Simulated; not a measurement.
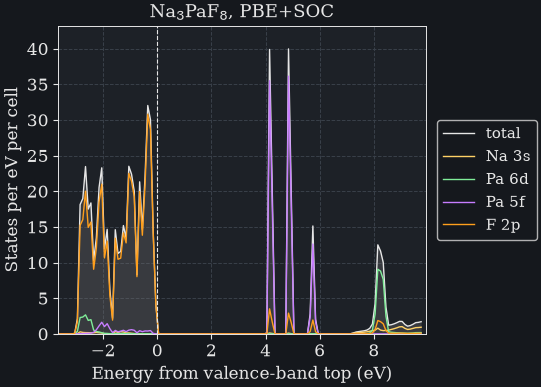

Write a caption that states what the plot shows.

Density of states of Na₃PaF₈, space group I4/mmm, 12 atoms in the cell, Na3PaF8 type. DFT PBE, spin-orbit coupling, plane waves, PAW, 6×6×6 k mesh, 420 eV cutoff, Gaussian smearing of 0.05 eV. Energies are counted from the top of the valence band. The partial curves are projected on Löwdin-orthogonalised atomic shells.

There is a gap; over the k points computed it is 4.09 eV. By projected weight, the top eV of the valence band is F 2p almost alone; the bottom eV of the conduction band is Pa 5f almost alone. The gap is of charge-transfer type, from anion p to metal f states. The upper group of valence states starts about 3.0 eV under the valence-band top, with a gap beneath it; it holds about 48 electrons a cell. Over the range shown, the centre of the Pa 5f weight lies 4.1 eV above the valence-band top, and about 10 % of the shell is filled.

Cost: the PBE single point with spin-orbit coupling behind this (12 atoms in its input) took 32 s of wall time on 8 threads (processor not recorded). The program was a development build.
